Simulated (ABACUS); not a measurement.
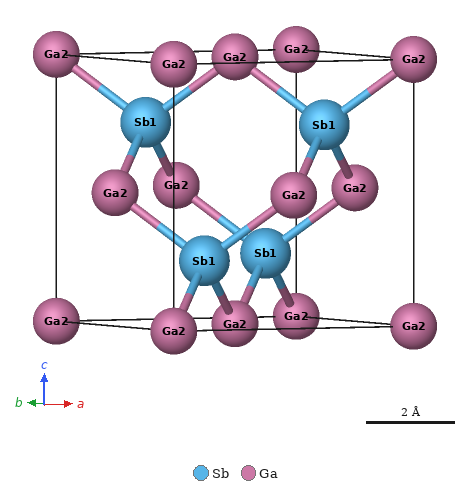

Fig. 1: The structure as given in the input (ball-and-stick view of the cell 4 times as large as that of the calculation, set on its symmetry axes, seen at an oblique angle; atoms are numbered from 1 in the order of the input).

Electronic-structure run, with input and output: GaSb (part 1 of 2)

System: GaSb (2 atoms in the cell).
Method: Kohn-Sham DFT of a periodic cell, SCAN, SG15 ONCV 1.2 PBE, no spin polarisation (ABACUS 3.10.1).

The structure derives from an entry of the Crystallography Open Database. It belongs to a series of runs on one base structure; here: bands on the converged density.

## What the program printed
```
ABACUS v3.10.1

               Atomic-orbital Based Ab-initio Computation at UStc

 ------------------------------------------------------------------------------------

 READING GENERAL INFORMATION
                           global_out_dir = OUT.GaSb/
                           global_in_card = INPUT
                               pseudo_dir = ./
                              orbital_dir =
                                    DSIZE = 4
                                    GSIZE = 1

 READING UNITCELL INFORMATION
                                    ntype = 2
                  lattice constant (Bohr) = 8.17511
              lattice constant (Angstrom) = 4.32608

 READING ATOM TYPE 1
                               atom label = Sb
                      L=0, number of zeta = 1
                      L=1, number of zeta = 1
                      L=2, number of zeta = 1
             number of atom for this type = 1

 READING ATOM TYPE 2
                               atom label = Ga
                      L=0, number of zeta = 1
                      L=1, number of zeta = 1
                      L=2, number of zeta = 1
             number of atom for this type = 1

                        TOTAL ATOM NUMBER = 2
CARTESIAN COORDINATES ( UNIT =       8.175105046400 Bohr ).
    atom                   x                   y                   z     mag                  vx                  vy                  vz
tauc_Sb1            1.0606601718        1.0606601718        1.0606601718  0.0000        0.0000000000        0.0000000000        0.0000000000
tauc_Ga1            0.0000000000        0.0000000000        0.0000000000  0.0000        0.0000000000        0.0000000000        0.0000000000

                          Volume (Bohr^3) = 386.336
                             Volume (A^3) = 57.249

 Lattice vectors: (Cartesian coordinate: in unit of a_0)
                   +0           +0.707107           +0.707107
            +0.707107                  +0           +0.707107
            +0.707107           +0.707107                  +0
 Reciprocal vectors: (Cartesian coordinate: in unit of 2 pi/a_0)
            -0.707107           +0.707107           +0.707107
            +0.707107           -0.707107           +0.707107
            +0.707107           +0.707107           -0.707107
 The esolver type has been set to : ksdft_pw

                PAO radial cut off (Bohr) = 10

 Read in pseudopotential file is Sb_ONCV_PBE-1.2.upf
                     pseudopotential type = NC
          exchange-correlation functional = PBE
                 nonlocal core correction = 0
                        valence electrons = 15
                                     lmax = 2
                           number of zeta = 0
                     number of projectors = 6
                           L of projector = 0
                           L of projector = 0
                           L of projector = 1
                           L of projector = 1
                           L of projector = 2
                           L of projector = 2
 XC functional updated to : scan
          exchange-correlation functional = SCAN
                PAO radial cut off (Bohr) = 10

 Read in pseudopotential file is Ga_ONCV_PBE-1.2.upf
                     pseudopotential type = NC
          exchange-correlation functional = PBE
                 nonlocal core correction = 0
                        valence electrons = 13
                                     lmax = 2
                           number of zeta = 0
                     number of projectors = 6
                           L of projector = 0
                           L of projector = 0
                           L of projector = 1
                           L of projector = 1
                           L of projector = 2
                           L of projector = 2
 XC functional updated to : scan
          exchange-correlation functional = SCAN
     initial pseudo atomic orbital number = 0

 SETUP THE ELECTRONS NUMBER
            electron number of element Sb = 15
      total electron number of element Sb = 15
            electron number of element Ga = 13
      total electron number of element Ga = 13
            AUTOSET number of electrons:  = 28
                           occupied bands = 14
                                   NBANDS = 24
                                   NLOCAL = 18

%%%%%%%%%%%%%%%%%%%%%%%%%%%%%%%%%%%%%%%%%%%%%%%%%%%%%%%%%%%%%%%%%%%%%%%%%%%%%%%%%%%%%%%%%%%%%%%%%%%%%%%%%%
 Warning: the number of valence electrons in pseudopotential > 5 for Sb: [Kr] 4d10 5s2 5p3
 Warning: the number of valence electrons in pseudopotential > 3 for Ga: [Ar] 3d10 4s2 4p1
 Pseudopotentials with additional electrons can yield (more) accurate outcomes, but may be less efficient.
 If you're confident that your chosen pseudopotential is appropriate, you can safely ignore this warning.
%%%%%%%%%%%%%%%%%%%%%%%%%%%%%%%%%%%%%%%%%%%%%%%%%%%%%%%%%%%%%%%%%%%%%%%%%%%%%%%%%%%%%%%%%%%%%%%%%%%%%%%%%%

 SETUP THE PLANE WAVE BASIS
 energy cutoff for charge/potential (unit:Ry) = 376
            fft grid for charge/potential = [ 54, 54, 54 ]
                        fft grid division = [ 1, 1, 1 ]
        big fft grid for charge/potential = [ 54, 54, 54 ]
                                     nbxx = 157464
                                     nrxx = 157464

 SETUP PLANE WAVES FOR CHARGE/POTENTIAL
                    number of plane waves = 47591
                         number of sticks = 1735

 PARALLEL PW FOR CHARGE/POTENTIAL
     PROC   COLUMNS(POT)             PW
        1           1735          47591
 --------------- sum -------------------
        1           1735          47591
                            number of |g| = 427
                                  max |g| = 636
                                  min |g| = 0

----------- Double Check Mixing Parameters Begin ------------
mixing_type: broyden
mixing_beta: 0.7
mixing_gg0: 1
mixing_gg0_min: 0.1
mixing_ndim: 8
----------- Double Check Mixing Parameters End ------------

 SETUP K-POINTS
                                    nspin = 1
                                   nkstot = 102
K-POINTS DIRECT COORDINATES
 KPOINTS    DIRECT_X    DIRECT_Y    DIRECT_Z  WEIGHT
       1  0.00000000  0.00000000  0.00000000  1.0000
       2  0.05000000  0.00000000  0.05000000  1.0000
       3  0.10000000  0.00000000  0.10000000  1.0000
       4  0.15000000  0.00000000  0.15000000  1.0000
       5  0.20000000  0.00000000  0.20000000  1.0000
       6  0.25000000  0.00000000  0.25000000  1.0000
       7  0.30000000  0.00000000  0.30000000  1.0000
       8  0.35000000  0.00000000  0.35000000  1.0000
       9  0.40000000  0.00000000  0.40000000  1.0000
      10  0.45000000  0.00000000  0.45000000  1.0000
      11  0.50000000  0.00000000  0.50000000  1.0000
      12  0.50000000  0.02500000  0.52500000  1.0000
      13  0.50000000  0.05000000  0.55000000  1.0000
      14  0.50000000  0.07500000  0.57500000  1.0000
      15  0.50000000  0.10000000  0.60000000  1.0000
      16  0.50000000  0.12500000  0.62500000  1.0000
      17  0.50000000  0.15000000  0.65000000  1.0000
      18  0.50000000  0.17500000  0.67500000  1.0000
      19  0.50000000  0.20000000  0.70000000  1.0000
      20  0.50000000  0.22500000  0.72500000  1.0000
      21  0.50000000  0.25000000  0.75000000  1.0000
      22  0.48750000  0.26250000  0.75000000  1.0000
      23  0.47500000  0.27500000  0.75000000  1.0000
      24  0.46250000  0.28750000  0.75000000  1.0000
      25  0.45000000  0.30000000  0.75000000  1.0000
      26  0.43750000  0.31250000  0.75000000  1.0000
      27  0.42500000  0.32500000  0.75000000  1.0000
      28  0.41250000  0.33750000  0.75000000  1.0000
      29  0.40000000  0.35000000  0.75000000  1.0000
      30  0.38750000  0.36250000  0.75000000  1.0000
[... 72 further k points ...]

           k-point number in this process = 26
       minimum distributed K point number = 25

[... K-POINTS CARTESIAN COORDINATES: 26 rows ...]

[... K-POINTS DIRECT COORDINATES: 26 rows ...]

 SETUP PLANE WAVES FOR WAVE FUNCTIONS
     energy cutoff for wavefunc (unit:Ry) = 94
              fft grid for wave functions = [ 54, 54, 54 ]
                    number of plane waves = 7119
                         number of sticks = 499

 PARALLEL PW FOR WAVE FUNCTIONS
     PROC   COLUMNS(POT)             PW
        1            499           7119
 --------------- sum -------------------
        1            499           7119

 SETUP NONLOCAL PSEUDOPOTENTIALS IN PLANE WAVE BASIS
 Sb non-local projectors:
 projector 1 L=0
 projector 2 L=0
 projector 3 L=1
 projector 4 L=1
 projector 5 L=2
 projector 6 L=2
 Ga non-local projectors:
 projector 1 L=0
 projector 2 L=0
 projector 3 L=1
 projector 4 L=1
 projector 5 L=2
 projector 6 L=2
      TOTAL NUMBER OF NONLOCAL PROJECTORS = 36

 Init Non-Local PseudoPotential table :
 Init Non-Local-Pseudopotential done.

                                     npwx = 5982

 -------------------------------------------
 NONSELF-CONSISTENT
 -------------------------------------------
                                 init_chg = file
 try to read charge from file
 Read in the charge density: OUT.GaSb//GaSb-CHARGE-DENSITY.restart
 try to read kinetic energy density from file
 Read in the kinetic energy density: OUT.GaSb//GaSb-TAU-DENSITY.restart

 PW ALGORITHM --------------- ION=   1  ELEC=   1--------------------------------

 k(1/102) Iter steps (avg)=11 threshold=1e-07
 k(2/102) Iter steps (avg)=14 threshold=1e-07
 k(3/102) Iter steps (avg)=14 threshold=1e-07

 k(4/102) Iter steps (avg)=12 threshold=1e-07
 k(5/102) Iter steps (avg)=12 threshold=1e-07

 k(6/102) Iter steps (avg)=12 threshold=1e-07
 k(7/102) Iter steps (avg)=14 threshold=1e-07
 k(8/102) Iter steps (avg)=21 threshold=1e-07
 k(9/102) Iter steps (avg)=21 threshold=1e-07
 k(10/102) Iter steps (avg)=16 threshold=1e-07
 k(11/102) Iter steps (avg)=14 threshold=1e-07
 k(12/102) Iter steps (avg)=14 threshold=1e-07
 k(13/102) Iter steps (avg)=14 threshold=1e-07
 k(14/102) Iter steps (avg)=16 threshold=1e-07
 k(15/102) Iter steps (avg)=18 threshold=1e-07
 k(16/102) Iter steps (avg)=21 threshold=1e-07
 k(17/102) Iter steps (avg)=24 threshold=1e-07
 k(18/102) Iter steps (avg)=24 threshold=1e-07
 k(19/102) Iter steps (avg)=24 threshold=1e-07
 k(20/102) Iter steps (avg)=23 threshold=1e-07
 k(21/102) Iter steps (avg)=24 threshold=1e-07
 k(22/102) Iter steps (avg)=23 threshold=1e-07
 k(23/102) Iter steps (avg)=20 threshold=1e-07
 k(24/102) Iter steps (avg)=19 threshold=1e-07
 k(25/102) Iter steps (avg)=17 threshold=1e-07
 k(26/102) Iter steps (avg)=16 threshold=1e-07
[... levels at 26 k points of this process ...]

 Density error is 0.00000000000
                          Error Threshold = 1.00000000000e-07
----------------------------------------------------------
     Energy           Rydberg                 eV
```

The ABACUS run behind this: 2 atoms in its input, one SCF iteration, on 4 MPI ranks of AMD EPYC 9R14 (Zen 4). Command: `OMP_NUM_THREADS=1 mpirun -np 4 abacus > log`.
